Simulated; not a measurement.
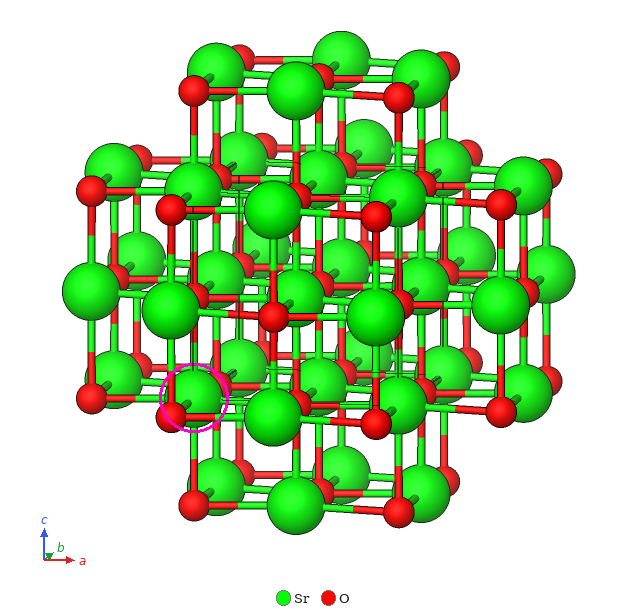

The crystal in a ball-and-stick representation, seen slightly off an axis. The edges of the drawn cell (a repeat of the simulation cell) are marked. Outside the box, the atoms bonded to those within are drawn.

Treated as bonds: O–Sr up to 3.03 Å (cut-off distances).

The composition is SrO.

Q: How many neighbours does O have, and of what kind?

A: Each O has six Sr in a distorted octahedral arrangement.

Q: What element is marked by the ring, and how is it coordinated?

A: It is a strontium atom, bonded to six O in a distorted octahedral arrangement.

Q: In how many dimensions do the bonds extend?

A: The bonds build a three-dimensional framework.

Q: What is the undistorted parent?

A: Strictly the space group is Cm (No. 8, within 0.01 Å). It is a distorted form of a face-centred cubic structure, space group Fm-3m (No. 225) within 0.45 Å: rock salt (NaCl type).

Starting structure: a structure listed in the Materials Project. Earlier steps of the study may have refined or changed the cell and positions. It was set up as input for a calculation with the program.

The revPBE single point behind this (2 atoms in its input) lasted 0.03 s of wall time on one thread (processor not recorded). Command: `dft run input.yaml --threads 1 --pin off --max-ram 1331MiB --backend cpu --events-out ev --progress --plain --runs-dir out`. The program was a development build.
